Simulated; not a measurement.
**Single-point calculation, with input and output: ZrSe₂**

ZrSe₂ (P-3m1, 3 atoms in the cell), computed with DFT, PBE, plane waves, PAW, no spin polarisation.

The structure derives from an entry of the Crystallography Open Database. Figures and captions count atoms from 1; the log counts them from 0 in places.

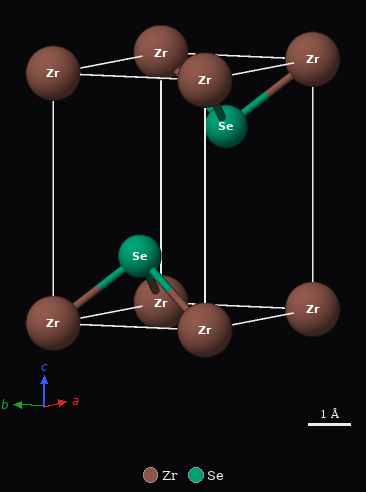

Fig. 1: The input geometry (ball-and-stick view of the cell of the calculation, seen at an oblique angle).

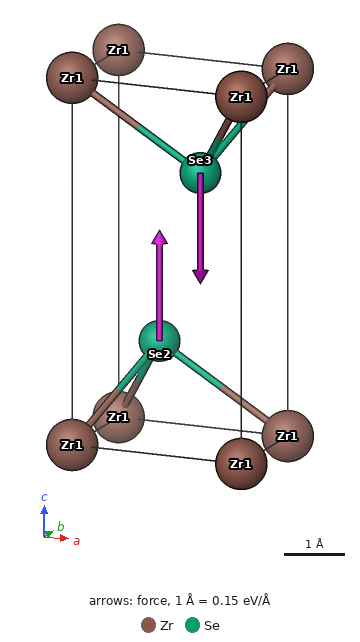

Fig. 2: Forces on the atoms as pink arrows (ball-and-stick view of the cell of the calculation, seen slightly off an axis; atoms are numbered from 1 in the order of the input). The largest act on Se2, Se3 (0.28 eV/Å). The geometry is not a stationary point of this energy.

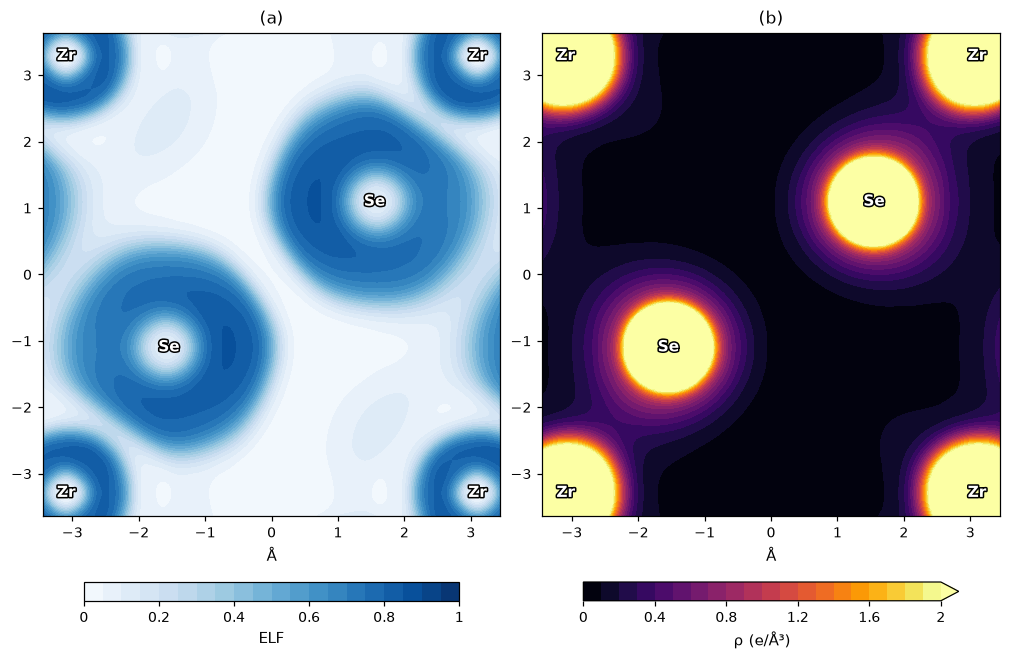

Fig. 3: (a) electron localisation function; (b) valence pseudo-density on the (110) plane of the conventional cell. Zr–Se (2.68 Å): ρ at the midpoint is about 0.4 e/Å³; the ELF is about 0.45 at the midpoint. Away from the nuclei the density in this plane falls to 0.009 e/Å³ at its lowest. The strong features right at Zr lie inside the PAW spheres (semicore, d or f shells) and say nothing about bonding. The fields are those of the smooth PAW valence density.

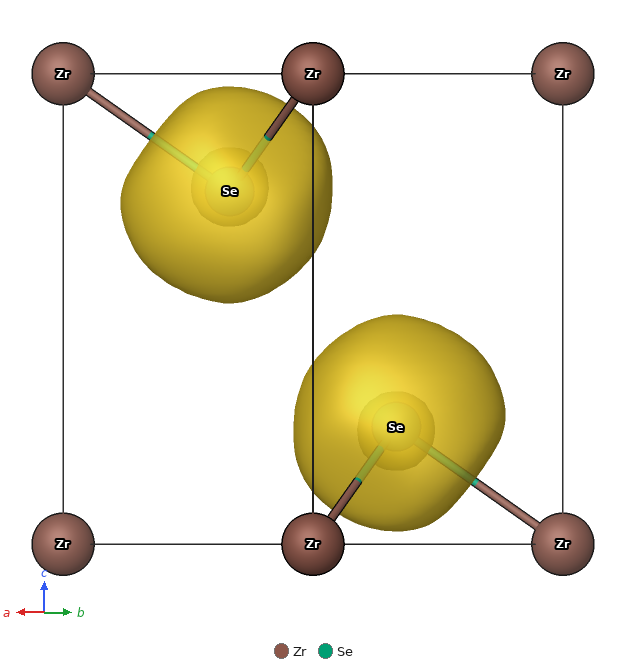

Fig. 4: Isosurface of the electron localisation function at 0.6 (yellow), seen along [110]. Only the valence region is drawn (cores and ρ < 0.01 e/Å³ removed). Sticks mark near contacts. The outline is the cell set on symmetry axes. Values along the shortest contacts: Zr–Se (2.68 Å): the ELF is about 0.45 at the midpoint.

The input that produced these results follows, with the program's output.

**The input**
```yaml
crystal:
  lattice:
    - [3.7979980586, 0.0, 0.0]
    - [-1.8989990293, 3.2891628022, 0.0]
    - [0.0, 0.0, 6.192]
  atoms:
    - { symbol: Zr, position: [0.0, 0.0, 0.0] }
    - { symbol: Se, position: [0.3333333333, 0.6666666667, 0.25] }
    - { symbol: Se, position: [0.6666666667, 0.3333333333, 0.75] }
kpoints:
  mp_grid: { grid: [8, 8, 5] }
  band_path:
    path:
      - [0.0, 0.0, 0.0]
      - [0.5, 0.0, 0.0]
      - [0.3333333333, 0.3333333333, 0.0]
      - [0.0, 0.0, 0.0]
      - [0.0, 0.0, 0.5]
      - [0.5, 0.0, 0.5]
      - [0.3333333333, 0.3333333333, 0.5]
      - [0.0, 0.0, 0.5]
      - [0.5, 0.0, 0.5]
    npoints: 14
scf:
  occupations: { method: tetrahedron_uncorrected }
  convergence: { dr2_threshold: 1.0e-06 }
hamiltonian:
  xc: pbe
  pseudopotentials: { kind: paw }
output:
  forces: true
  stress: true
  eigenvalues: true
  efg: { contact_densities: true }
  populations: true
  write_density: true
  write_potential: true
  elf: true
  volumetric_format: npy
```

Run as:
```bash
dft run input.yaml --threads 1 --pin off --max-ram 4096MiB --backend cpu --events-out ev --progress --plain --runs-dir out
```

**Output**
```
Warning: scf.convergence.dr2_threshold = 1e-6 eV is looser than this run's default, which is 1e-7 eV or tighter. The error in the forces grows as the threshold's square root, so leave the key out unless less accurate forces are enough
Warning: output.stress: scf.convergence.dr2_threshold = 1e-6 eV is looser than the 3e-10 eV advised for a printed stress (1e-10 eV for each atom of the cell: 3). What an SCF threshold leaves in a stress goes as its square root, and in the free energy as the threshold itself, and one threshold admits the most on a small cell: of the crystals measured, under no hybrid functional and no lock of the moments, on runs that ended without the residual-converged pass, on stresses that held no estimate of that error, the worst erred by over 100 MPa in a component at 1e-7 eV an atom and by under 5 at 1e-10. Set scf.convergence.dr2_threshold to 3e-10 eV or tighter. The threshold is an SCF's pass mark: one that does not reach it within its budget of iterations ends unconverged, or closes short of it on a stop that the run arms, and scf.convergence.dr2_threshold's page says what that costs each kind of run
Zr: output.efg is read without spin–orbit coupling, which moves field gradients at and beside such atoms by some per cent and up to a factor of two; PAW files take it under magnetization.noncollinear and magnetization.spin_orbit
Engine: dft, aarch64-unknown-linux-gnu
Pseudopotentials: kind: paw
Pseudopotential: Zr, paw, valence charge 12, recommended cutoff 420 eV (normal), Zr.paw
Pseudopotential: Se, paw, valence charge 16, recommended cutoff 420 eV (normal), Se.paw
Functional definition: PBE
  parameter kappa = 0.804
  parameter beta = 0.06672455060314922
  exchange = pbe_x(kappa = kappa, mu = beta*pi^2/3)
  correlation = pbe_c(beta = beta)
Crystal: 3 atoms, lattice volume = 77.352 Å³
Basis set: ecut = 420 eV, 1521 PW (Γ), exchange–correlation on 54×54×90 points (8 copies of the dense FFT grid, shifted against one another)
Bands: 27, of which v1, the nominal top of the filled ones, is band 22 counted from 1 (21 counted from 0)
Symmetry: 12 space group operations
Space group: P-3m1 (ITA 164), of the structure as read, at distance tolerance 4.3e-5 Å
k-points: 40 of 320
Non-local potential: Zr, projectors of the file, l = 0: 3, l = 1: 2, l = 2: 2, l = 3: 2
Non-local potential: Se, projectors of the file, l = 0: 2, l = 1: 2, l = 2: 3, l = 3: 1
PAW form: soft (Blöchl's): semilocal exchange-correlation on the pseudo side does not see the compensation charge
PAW one-centre angular grid: Zr, 590 points (default); XC on 64 Gauss nodes
PAW one-centre angular grid: Se, 590 points (default); XC on 64 Gauss nodes
Initial density: superposition of atomic densities (neutral atoms: chi_scale 0, normalization atom), corrected by the library's trained network
Initial wavefunctions: pseudopotential atomic-orbital guess
Functional: x = pbe(κ = 0.804, μ = 0.2195149727645171), c = pbe(β = 0.06672455060314922)
SCF iter   1: F=—  HF=-15126.037298 eV  |F-HF|=—  |Δ(HF+E_count)|=         —  Δρ=1.15e-3  dr2=7.38e-4  ethr=1.77e-3  ⟨swp⟩=6.4  Hψ=4180  notcnv=0
preconditioner: auto → Resta (q_TF=auto, 2.483 Å⁻¹)  ε∞=5.6  [insulator: Δε(μ)=0.418 eV  Ē_g=7.894 eV  n_scr=22 (ndim 8)  ℏωp=16.9 eV  f_vac=0.068  ε∞_Penn≈5.6]
SCF iter   2: F=—  HF=-15126.037597 eV  |F-HF|=—  |Δ(HF+E_count)|=   2.99e-4  Δρ=6.44e-4  dr2=2.33e-4  ethr=1.68e-6  ⟨swp⟩=3.0  Hψ=2586  notcnv=0  defer=40
SCF iter   3: F=—  HF=-15126.037802 eV  |F-HF|=—  |Δ(HF+E_count)|=   2.05e-4  Δρ=2.28e-4  dr2=9.15e-5  ethr=5.30e-7  ⟨swp⟩=2.3  Hψ=2051  notcnv=0  defer=40
SCF iter   4: F=—  HF=-15126.037789 eV  |F-HF|=—  |Δ(HF+E_count)|=   1.38e-5  Δρ=8.83e-5  dr2=8.61e-6  ethr=2.08e-7  ⟨swp⟩=3.0  Hψ=2000  notcnv=0  defer=40
iter 5 did not close the SCF: its close was put off for the readings that it lacked (scf_convergence_deferred on its scf_iter line)
SCF iter   5: F=-15126.037793 eV  HF=-15126.037793 eV  |F-HF|=1.19e-7  |Δ(HF+E_count)|=   4.23e-6  Δρ=2.59e-5  dr2=7.82e-7  ethr=1.96e-8  ⟨swp⟩=2.1  Hψ=2043  notcnv=0  defer=40
SCF iter   6: F=-15126.037793 eV  HF=-15126.037793 eV  |F-HF|=1.11e-9  |Δ(HF+E_count)|=   3.56e-7  Δρ=9.62e-6  dr2=1.18e-7  ethr=1.78e-9  ⟨swp⟩=7.8  Hψ=7577  notcnv=0
SCF 1 converged in 6 iterations: F = -15126.037793 eV  dr2 = 1.18e-7
  greatest PAW one-centre occupation: 1.000 electrons in one spin orbital (limit 2), on the Se atom at site 2 (counted from 0), in its partial waves of l = 2
NSCF: frozen V_eff on 113 k-points
SCF converged after 6 iterations
Free energy (F): -15126.037793 eV
Harris-Foulkes:  -15126.037793 eV  (|F-HF|=1.11e-9)
Internal energy: -15126.037793 eV  (E = F + TS)
E sigma→0 (E₀):  -15126.037793 eV
Fermi energy:    8.702794 eV
--- Per-component energies (eV) ---
  E_band       = -897.810171
  E_kinetic    = 570.679933
  E_local      = -5900.088368  (includes V_loc(G=0)·N_el)
  E_nonlocal   = -1114.162557
  E_hartree    = 2787.416191
  E_xc         = -371.372783
  E_vxc        = -388.894775  (∫ρ·V_xc dr)
  E_paw        = -6775.206321  (= ΣΔE_a)
  E_vpaw       = 359.818815  (= ΣTr[D̂ρ^β])
  E_aug_tail   = -0.001166  (compensation charges beyond the density's cutoff)
  E_ewald      = -4323.302722
  E_smearing   = -0.000000  (= −TS)
  E_closure    = 0.000000  (closes the sum)
  Σ components = -15126.037793   (vs F -15126.037793, Δ=0.00e0)
--- Forces (eV/Å), atoms counted from 1 ---
  atom   1  Zr    -0.00000000     0.00000000     0.00000000
  atom   2  Se     0.00000000     0.00000000     0.28306555
  atom   3  Se     0.00000000    -0.00000000    -0.28306555
  max |Σ_I F_I| component: 1.11e-16 eV/Å
--- Stress (GPa, compression-positive) ---
        1.358938       0.000000       0.000000
        0.000000       1.358938      -0.000000
        0.000000      -0.000000       3.073508
  P = ⅓ Tr σ = 1.9305 GPa (19.305 kbar)
--- PAW observables at the nuclei: V_zz in 10²¹ V/m², potentials from the cell's mean, atoms counted from 1 ---
  atom   1  Zr V_zz =    -2.269385   η = 0.0000   by run symmetry: allowed
            electrostatic potential = -5921.229924 V   contact ρ = 490520.880191 e/Å³
  atom   2  Se V_zz =    -0.329113   η = 0.0000   by run symmetry: allowed
            electrostatic potential = -4711.129779 V   contact ρ = 262880.528907 e/Å³
  atom   3  Se V_zz =    -0.329113   η = 0.0000   by run symmetry: allowed
            electrostatic potential = -4711.129779 V   contact ρ = 262880.528907 e/Å³
--- Band table (eV; the first three rows and the last of 40) ---
  k-point 0: bands = ["-40.7614", "-38.1831", "-38.1831", "-38.1829", "-38.1829", "-38.1771", "-38.1769", "-38.1755", "-38.1755", "-38.1754", "-38.1754", "-18.8135", "-18.7018", "-18.7018", "-4.5068", "-3.2518", "4.0309", "5.9766", "5.9766", "8.6487", "8.6487", "8.7028", "9.7573", "9.7573", "10.2896", "13.0401", "13.0401"]
  k-point 1: bands = ["-40.7614", "-38.1831", "-38.1831", "-38.1829", "-38.1829", "-38.1771", "-38.1769", "-38.1756", "-38.1756", "-38.1753", "-38.1753", "-18.8136", "-18.7018", "-18.7018", "-4.4358", "-3.3620", "4.3093", "5.9923", "5.9923", "7.9863", "8.5906", "8.5906", "9.7482", "9.7482", "10.5124", "13.1703", "13.1703"]
  k-point 2: bands = ["-40.7614", "-38.1832", "-38.1832", "-38.1828", "-38.1828", "-38.1770", "-38.1770", "-38.1756", "-38.1756", "-38.1753", "-38.1753", "-18.8138", "-18.7018", "-18.7018", "-4.2804", "-3.5784", "4.9581", "6.0186", "6.0186", "6.8921", "8.4994", "8.4994", "9.7328", "9.7328", "10.6544", "13.3923", "13.3923"]
  k-point 39: bands = ["-40.7508", "-38.1831", "-38.1830", "-38.1829", "-38.1798", "-38.1767", "-38.1766", "-38.1753", "-38.1752", "-38.1751", "-38.1750", "-18.8512", "-18.8002", "-18.7643", "-3.4028", "-3.2528", "4.6825", "5.0295", "5.6962", "6.2819", "6.5994", "6.9579", "10.2251", "11.0073", "11.1150", "13.0787", "13.8836"]
--- Löwdin populations: 3 sites ---
  site symbol       q [e]
     0     Zr     11.2616
     1     Se     16.3066
     2     Se     16.3066
  spilling = 0.002845 (of n_electrons = 44.000000)
```

**File populations.tsv**
```
# site	symbol	l	j	q
# orbitals = lowdin
# n_electrons = 44.000000
# spilling = 0.002845
0	Zr	0_4S	-	1.969165
0	Zr	0_5S	-	0.534017
0	Zr	1_4P	-	5.994710
0	Zr	2_4D	-	2.763734
1	Se	0_4S	-	1.807005
1	Se	1_4P	-	4.499799
1	Se	2_3D	-	9.999786
2	Se	0_4S	-	1.807005
2	Se	1_4P	-	4.499799
2	Se	2_3D	-	9.999786
```

**File v_z.tsv**
```
# z_ang	v_es[eV]	v_tot[eV]
# format = dft-planar-average/11
# xc	pbe
# density_cutoff_ev	1680
# datasets	Zr=:simpson_from_first_knot:soft	Se=:simpson_from_first_knot:soft
# lattice	3.797998059	0.000000000	0.000000000
# lattice	-1.898999029	3.289162802	0.000000000
# lattice	0.000000000	0.000000000	6.192000000
# sites	3
# site	40	0.000000000	0.000000000	0.000000000
# site	34	0.000000000	2.192775201	1.548000000
# site	34	1.898999029	1.096387601	4.644000000
0.000000	-3.976533e0	-1.565978e1
0.137600	-3.566488e0	-1.523052e1
0.275200	-2.417970e0	-1.400594e1
0.412800	-7.505742e-1	-1.218977e1
0.550400	1.037745e0	-1.019030e1
0.688000	2.413033e0	-8.589251e0
0.825600	3.260703e0	-7.550535e0
0.963200	3.867884e0	-6.853019e0
1.100800	4.464010e0	-6.325387e0
1.238400	5.039289e0	-5.911983e0
1.376000	5.543745e0	-5.534282e0
1.513600	5.978149e0	-5.076620e0
1.651200	6.368402e0	-4.461602e0
1.788800	6.757846e0	-3.652904e0
1.926400	7.210004e0	-2.621753e0
2.064000	7.829597e0	-1.332835e0
2.201600	8.785803e0	3.198972e-1
2.339200	1.012269e1	2.364387e0
2.476800	1.150441e1	4.452725e0
2.614400	1.246978e1	6.083582e0
2.752000	1.301591e1	7.205114e0
2.889600	1.333082e1	7.934025e0
3.027200	1.347574e1	8.286730e0
3.164800	1.347574e1	8.286730e0
3.302400	1.333082e1	7.934025e0
3.440000	1.301591e1	7.205114e0
3.577600	1.246978e1	6.083582e0
3.715200	1.150441e1	4.452725e0
3.852800	1.012269e1	2.364387e0
3.990400	8.785803e0	3.198972e-1
4.128000	7.829597e0	-1.332835e0
4.265600	7.210004e0	-2.621753e0
4.403200	6.757846e0	-3.652904e0
4.540800	6.368402e0	-4.461602e0
4.678400	5.978149e0	-5.076620e0
4.816000	5.543745e0	-5.534282e0
4.953600	5.039289e0	-5.911983e0
5.091200	4.464010e0	-6.325387e0
5.228800	3.867884e0	-6.853019e0
5.366400	3.260703e0	-7.550535e0
5.504000	2.413033e0	-8.589251e0
5.641600	1.037745e0	-1.019030e1
5.779200	-7.505742e-1	-1.218977e1
5.916800	-2.417970e0	-1.400594e1
6.054400	-3.566488e0	-1.523052e1
```

**Results in brief**

- outcome: converged
- space group (tolerance 0.01 Å): P-3m1 (164)
- electrons treated: 44
- free energy: −15126.0378 eV
- Fermi energy: 8.703 eV
- gap on the k-point mesh: 0.41 eV
- pressure: 1.93 GPa
- largest force (length of the vector): 0.283 eV/Å
- hardware: 1 thread of Arm Neoverse V2, 24 GiB of memory available, shared host
- wall time: 9.2 s
- peak memory: 0.43 GiB

**Notes**

Settings chosen away from the usual ones: scf.convergence.dr2_threshold = 1e-06, scf.occupations.width = null, scf.occupations.method = "tetrahedron_uncorrected". The program warns: the SCF threshold is loose for the printed forces; the field gradients leave out spin–orbit coupling; the SCF threshold is looser than advised for the printed stress.
